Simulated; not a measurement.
## Single-point calculation of B₆N₆Cl (part 1 of 3)

- system: B₆N₆Cl (slab, 13 atoms in the cell)
- method: DFT PBEsol, scalar-relativistic, plane waves, PAW, PAW set soft_1, spin-polarised

The structure derives from a Materials Project entry. Figures and captions count atoms from 1; the log counts them from 0 in places.

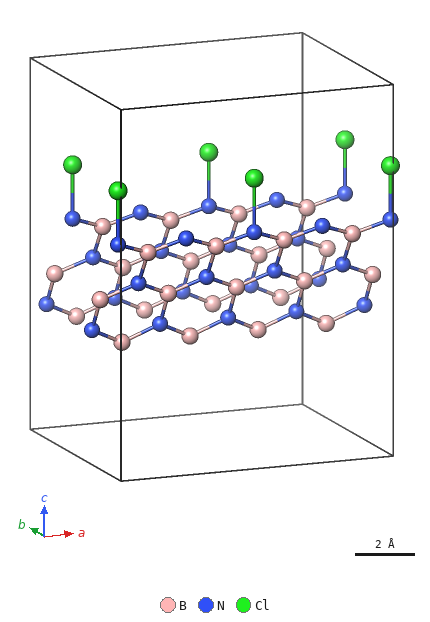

Figure 1. The structure (ball-and-stick view of the 2 × 2 repeat of the cell, with the vacuum cut short, seen slightly off an axis). An atom can appear more than once, as a periodic image.

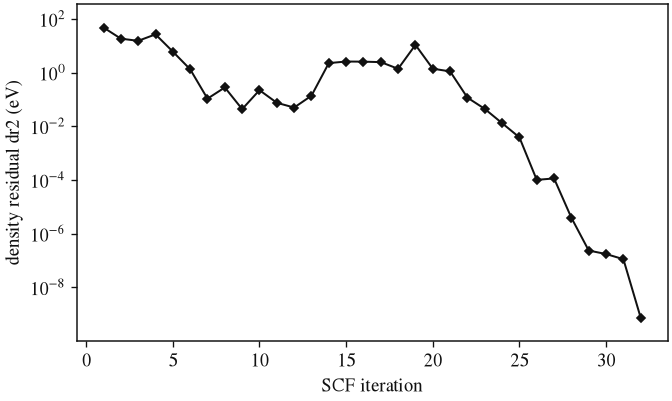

Figure 2. Convergence of the self-consistent field: density residual dr2 against the SCF iteration. The residual falls unevenly and jumps up by a factor of two or more 5 times on the way down.

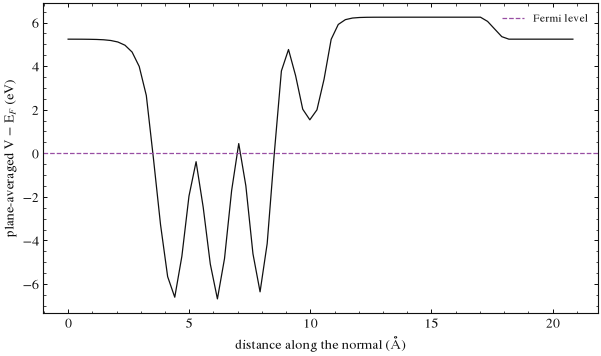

Figure 3. Plane average of the electrostatic potential energy of an electron across the cell, from the Fermi level. The vacuum level lies 6.25 eV above the Fermi level on the upper side and 5.24 eV on the lower.

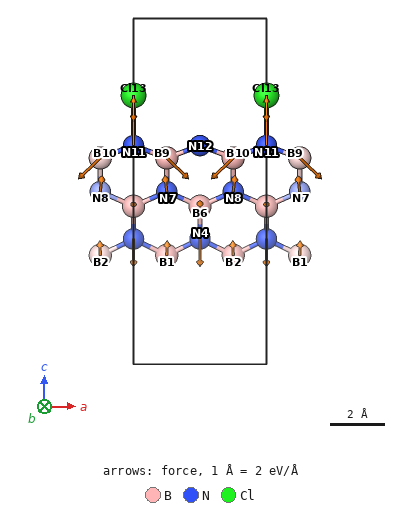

Figure 4. Forces on the atoms as orange arrows (ball-and-stick view of the cell of the calculation, with the vacuum cut short, along the b axis; neighbours outside the cell are drawn fainter; atoms are numbered from 1 in the order of the input); the smallest are left out. The largest act on N11 (3.77 eV/Å); B9, B10 (2.66 eV/Å); N3 (2.59 eV/Å); N4 (2.57 eV/Å), among others. The geometry is not a stationary point of this energy.

These pictures come from the run below.

**Input file**
```yaml
crystal:
  lattice:
    - [5.0085698623, 0.0, 0.0]
    - [0.0, 4.1595349811, 0.0]
    - [0.0, 0.0, 21.1331634959]
  atoms:
    - { symbol: B, position: [0.25, 0.7284967927, 0.1892759691] }
    - { symbol: B, position: [0.75, 0.7284967927, 0.1892759691] }
    - { symbol: "N", position: [0.0, 0.6380607127, 0.2184359631] }
    - { symbol: "N", position: [0.5, 0.6380607127, 0.2184359631] }
    - { symbol: B, position: [0.0, 0.4570291918, 0.276807335] }
    - { symbol: B, position: [0.5, 0.4570291918, 0.276807335] }
    - { symbol: "N", position: [0.25, 0.363755641, 0.3027804551] }
    - { symbol: "N", position: [0.75, 0.363755641, 0.3027804551] }
    - { symbol: B, position: [0.25, 0.1532159848, 0.3628676453] }
    - { symbol: B, position: [0.75, 0.1532159848, 0.3628676453] }
    - { symbol: "N", position: [0.0, 0.06462585, 0.3848531006] }
    - { symbol: "N", position: [0.5, 0.06462585, 0.3848531006] }
    - { symbol: Cl, position: [0.0, 0.06462585, 0.4742859959], spin: 1.0 }
basis:
  ecutwfc: 420
kpoints:
  mp_grid: { grid: [6, 7, 1] }
hamiltonian:
  xc: pbesol
  pseudopotentials: { kind: paw, paw: { folder: soft_1 } }
scf:
  occupations: { method: gaussian, width: 0.05 }
output:
  forces: true
  eigenvalues: true
  populations: true
magnetization:
  spin_polarized: true
efield:
  axis: 3
  dipole_correction: true
  ramp_width: 0.04
```

Run as:
```bash
dft run input.yaml --threads 1 --pin off --max-ram 3072MiB --backend cpu --events-out ev --progress --plain --runs-dir out
```

**Output**
```
Warning: [file] the record states the generating functional pbe (its physics header spells it `PBE`), which answers neither for hamiltonian.xc's functional nor for the pbesol family's — results may be inconsistent (PPs are generated against a specific XC)
Warning: [file] the record states the generating functional pbe (its physics header spells it `PBE`), which answers neither for hamiltonian.xc's functional nor for the pbesol family's — results may be inconsistent (PPs are generated against a specific XC)
Warning: [file] the record states the generating functional pbe (its physics header spells it `PBE`), which answers neither for hamiltonian.xc's functional nor for the pbesol family's — results may be inconsistent (PPs are generated against a specific XC)
Engine: dft, aarch64-unknown-linux-gnu
Pseudopotentials: kind: paw
Pseudopotential: B, paw, valence charge 3, recommended cutoff 420 eV (normal), [file]
Pseudopotential: N, paw, valence charge 5, recommended cutoff 420 eV (normal), [file]
Pseudopotential: Cl, paw, valence charge 7, recommended cutoff 420 eV (normal), [file]
Functional definition: PBEsol
  exchange = pbesol_x
  correlation = pbesol_c
Crystal: 13 atoms, lattice volume = 440.274 Å³
Basis set: ecut = 420 eV, 8563 PW (Γ), exchange–correlation on 72×60×288 points (8 copies of the dense FFT grid, shifted against one another)
Bands: 41, of which v1, the nominal top of the filled ones, is band 28 counted from 1 (27 counted from 0)
Symmetry: 2 space group operations
k-points: 16 of 42 (time reversal used)
Non-local potential: B, projectors of the file, l = 0: 2, l = 1: 2, l = 2: 1
Non-local potential: N, projectors of the file, l = 0: 2, l = 1: 2, l = 2: 1
Non-local potential: Cl, projectors of the file, l = 0: 2, l = 1: 2, l = 2: 1
PAW form: soft (Blöchl's): semilocal exchange-correlation on the pseudo side does not see the compensation charge
PAW frozen core: B, regenerated for the run's functional, and the local potential with it (the file was generated under x = pbe(κ = 0.804, μ = 0.2195149727645171), c = pbe(β = 0.06672455060314922))
PAW frozen core: N, regenerated for the run's functional, and the local potential with it (the file was generated under x = pbe(κ = 0.804, μ = 0.2195149727645171), c = pbe(β = 0.06672455060314922))
PAW frozen core: Cl, regenerated for the run's functional, and the local potential with it (the file was generated under x = pbe(κ = 0.804, μ = 0.2195149727645171), c = pbe(β = 0.06672455060314922))
PAW one-centre angular grid: B, 110 points (default); XC on 64 Gauss nodes
PAW one-centre angular grid: N, 110 points (default); XC on 64 Gauss nodes
PAW one-centre angular grid: Cl, 110 points (default); XC on 64 Gauss nodes
Initial density: superposition of atomic densities (neutral atoms: chi_scale 0, normalization atom)
Starting moments: Σ|m| = 1 μB on 1 of 13 sites
Initial wavefunctions: pseudopotential atomic-orbital guess
Functional: x = pbesol(κ = 0.804, μ = 0.12345679012345678), c = pbesol(β = 0.046)
```

Run time: a run of the PBEsol single point behind this (13 atoms in its input) took 3.9 min of wall time on one thread of Arm Neoverse N1, with a peak memory of 0.78 GiB. The host was shared with other jobs. The program was a development build.
